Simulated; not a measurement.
Nudged elastic band of Pb$_{8}$Se$_{3}$S$_{4}$

Pb$_{8}$Se$_{3}$S$_{4}$ (defect cell, 15 atoms in the cell), set up with DFT PBEsol, scalar-relativistic, plane waves, PAW.

The structure derives from a Materials Project entry. It belongs to a series of runs on one base structure; here: band between the two ends.

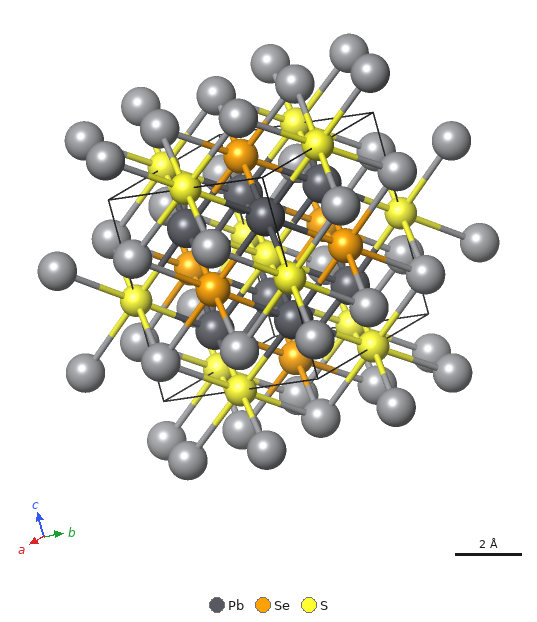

Fig. 1: The structure as given in the input (ball-and-stick view of the cell of the calculation, seen slightly off an axis; neighbours outside the cell are drawn fainter). Near neighbours in the crystal (not all of them lie inside the picture): Pb has 3 S at 2.96 Å and 3 Se at 3.04 Å; Pb has 3 S at 2.96 to 3.02 Å and 2 Se at 3.04 Å; Se has 6 Pb at 3.04 Å; S has 6 Pb at 2.96 to 3.02 Å.

## Input file
```yaml
crystal:
  lattice:
    - [4.2446121208, -2.4506279506, 6.9299782925]
    - [0.0, 4.9012559011, 6.9299782925]
    - [-4.2446121208, -2.4506279506, 6.9299782925]
  atoms:
    - { symbol: Pb, position: [0.7532664968, 0.7532664968, 0.7532664968] }
    - { symbol: Pb, position: [0.2481441063, 0.7590329268, 0.2481441063] }
    - { symbol: Pb, position: [0.7590329268, 0.2481441063, 0.2481441063] }
    - { symbol: Pb, position: [0.2481441063, 0.2481441063, 0.7590329268] }
    - { symbol: Pb, position: [0.2467335032, 0.2467335032, 0.2467335032] }
    - { symbol: Pb, position: [0.7518558937, 0.2409670732, 0.7518558937] }
    - { symbol: Pb, position: [0.2409670732, 0.7518558937, 0.7518558937] }
    - { symbol: Pb, position: [0.7518558937, 0.7518558937, 0.2409670732] }
    - { symbol: Se, position: [0.5, 0.0, 0.5] }
    - { symbol: Se, position: [0.0, 0.5, 0.5] }
    - { symbol: Se, position: [0.5, 0.5, 0.0] }
    - { symbol: S, position: [0.5, 0.5, 0.5] }
    - { symbol: S, position: [1.0, 0.5, 1.0] }
    - { symbol: S, position: [0.5, 1.0, 1.0] }
    - { symbol: S, position: [1.0, 1.0, 0.5] }
basis:
  ecutwfc: 420
kpoints:
  mp_grid: { grid: [6, 6, 6] }
hamiltonian:
  xc: pbesol
scf:
  occupations: { method: gaussian, width: 0.1 }
output:
  forces: true
neb:
  images: 7
  f_tol: 0.05
  max_iterations: 60
  order_check: false
  final_atoms:
    - { symbol: Pb, position: [0.7481440755, 0.7590329357, 0.7481440755] }
    - { symbol: Pb, position: [0.2532664865, 0.7532664865, 0.2532664865] }
    - { symbol: Pb, position: [0.7481440755, 0.2481440755, 0.2590329357] }
    - { symbol: Pb, position: [0.2590329357, 0.2481440755, 0.7481440755] }
    - { symbol: Pb, position: [0.2518559245, 0.2409670643, 0.2518559245] }
    - { symbol: Pb, position: [0.7467335135, 0.2467335135, 0.7467335135] }
    - { symbol: Pb, position: [0.2518559245, 0.7518559245, 0.7409670643] }
    - { symbol: Pb, position: [0.7409670643, 0.7518559245, 0.2518559245] }
    - { symbol: Se, position: [0.0, 0.0, 1.0] }
    - { symbol: Se, position: [0.0, 0.5, 0.5] }
    - { symbol: Se, position: [0.5, 0.5, 0.0] }
    - { symbol: S, position: [0.5, 0.5, 0.5] }
    - { symbol: S, position: [1.0, 0.5, 1.0] }
    - { symbol: S, position: [0.5, 1.0, 1.0] }
    - { symbol: S, position: [1.0, 1.0, 0.5] }
  climbing: false
```

Run on 4 threads of Arm Neoverse V2, 24 GiB of memory available, shared host.

Command:
```bash
dft run input.yaml --threads 4 --pin off --max-ram 9216MiB --backend cpu --events-out ev --progress --plain --runs-dir out
```

## Output
```
Warning: neb: disabling space-group detection — the band's intermediate images generally break the endpoint symmetry, so no spatial operation reduces the k-mesh or symmetrises the density, except that a semilocal band can use its path's symmetry ahead of convergence; time reversal is kept, so that k and −k are solved as one point where they differ and the mesh holds both, and exact exchange and, on two spinor components, a DFT+U term hold to it where the run has them: on two components no moment then forms, and a state that bears one, which a typed moment (crystal.atoms[].spin; refused beside efield: under a hybrid functional) reaches, can lie lower, under hf by electronvolts; crystal.symmetry.detect: false (a key that needs symmetry detection or time reversal refuses this as the deck is read) with time_reversal: false beside it drops time reversal too
Engine: dft, aarch64-unknown-linux-gnu
Pseudopotentials: kind: paw
Pseudopotential: Pb, paw, valence charge 14, recommended cutoff 420 eV (normal), Pb.paw
Pseudopotential: Se, paw, valence charge 16, recommended cutoff 420 eV (normal), Se.paw
Pseudopotential: S, paw, valence charge 6, recommended cutoff 420 eV (normal), S.paw
Functional definition: PBEsol
  exchange = pbesol_x
  correlation = pbesol_c
Error: memory limit exceeded: the `cold-start seed` phase of `band image` needs 14.66 GiB against the run's memory maximum of 9.00 GiB; largest carriers: other images' states 12.54 GiB, wavefunctions 1.57 GiB, unmodelled-tail allowance 0.36 GiB, ion tables 0.10 GiB, plane-wave basis 0.06 GiB; this run sums exchange and correlation above basis.xc_grid: 1 (its plan line states the level, which a resume's fixed deck keeps): xc box scratch, where this phase holds it, is freed by typing basis.xc_grid: 1 where that is served, the dense box, on which forces and the stress change with where the atoms sit on the grid; above 1 it holds sets of fields, each of the dense FFT grid's size, one where xc_sum_sets_ram_shed is told, and more where that grid is small for the threads, which a lower --threads can ease, or where more sets divide its points along the first axis more evenly among the threads; basis.xc_grid: 2 can take less where it holds more than four sets; beside a kernel that the sum folds it holds no such fields, which stand under nonlocal-correlation fold; on files that bring a core charge a lower level frees more under converged xc re-evaluation or converged xc re-evaluation excess, where this phase holds it, and far more under ion tables or, behind the SCF, source scf tables, which hold that charge on the exchange–correlation grid, the cube of the level in points for each point of the dense grid (where the key is left out runs that use forces, runs that use the stress, dielectric runs by a finite field, finite-displacement phonons, runs of phonons.displacement_patterns under a GGA or a meta-GGA, phonons by method: dfpt, dielectric runs by the response, runs on support functions, runs on PAW files under a meta-GGA or a hybrid on one, runs at kind: all_electron or under a hybrid on a GGA, runs under a text's formulas of a gradient, and runs on PAW files that evaluate rPW86 or Becke's exchange or LYP's correlation can take a finer level, which can go by the root key accuracy; a number is taken as typed; a frozen pass over a finer state takes that state's level too); a lower level also moves a phonon response's frequencies, a U that a linear-response series measures and a field's Born charges, by the response (dielectric, § Limitations, in the input reference) or by a finite field; with basis.ecutrho_ratio left out a phonons.method: dfpt run under a GGA can take a denser grid at level 1, and more memory; under checkpoint.post_process_only, output.atomic_orbital_hamiltonian's pass stands at its saved state's level: that level is lowered only in the run that saves the state, and a lower --threads takes less chiefly on a dense grid that is small for the threads; a later phase of this entry needs more than this one; a band keeps every image's converged state in memory, so fewer neb.images hold less (not on a resume, whose deck is fixed); wavefunction blocks cannot be spilled: a `neb` calculation is not among those that spill (`scf`, `evaluate`, and `md` and `relax` at a fixed cell)
with nothing else changed it takes a maximum of at least 14.66 GiB, with nothing to spare, and 16.13 GiB leaves up to a tenth: --max-ram 16.13GiB where that set the maximum, else more of the term that did, and with no share typed, where 16.13 GiB is over 0.88 of the host's memory or its container's limit, a share of 0.88 or more that holds the maximum too (--max-ram-frac F), where one does; The budget is ten elevenths of this run's memory maximum, which was set by `override`, `--max-ram`. Only more of that lifts it, as far as the next of its terms, where there is one: `probe`, the memory found free on the host or within its container's limit (plus what this process already holds); `hard-limit-fraction`, `--max-ram-frac`'s share of the host's memory or its container's limit, at most the whole. Or run on fewer --threads (every phase holds memory for each worker), or reduce the deck (k-points, bands, cutoff, basis.xc_grid; a resume cannot: its deck is fixed); --dry-run prints the memory plan (there is none under scf.eigensolver.kind: dense, nor of a phonons: deck that is refused for the q-mesh of its integrals; under relax.cell it leaves out what runs after the relaxation; the manual's page Python interface lists what else it leaves out, under The engine at run.memory_plan())
```

## What the run reported

| quantity | value |
| --- | --- |
| outcome | refused by the program |

## Diagnosis

The program refused the input: “memory limit exceeded: the `cold-start seed` phase of `band image` needs 14.66 GiB against the run's memory maximum of 9.00 GiB; largest carriers: other images' states 12.54 GiB, wavefunctions 1.57 GiB, unmodelled-tail allowance 0.36 GiB, ion tables 0.10 GiB, plane-wave basis 0.06 GiB …”

The PBEsol path search behind this (15 atoms in its input) lasted 3.7 s of wall time on 4 threads of Arm Neoverse V2. The machine was shared, and the program was a development build.
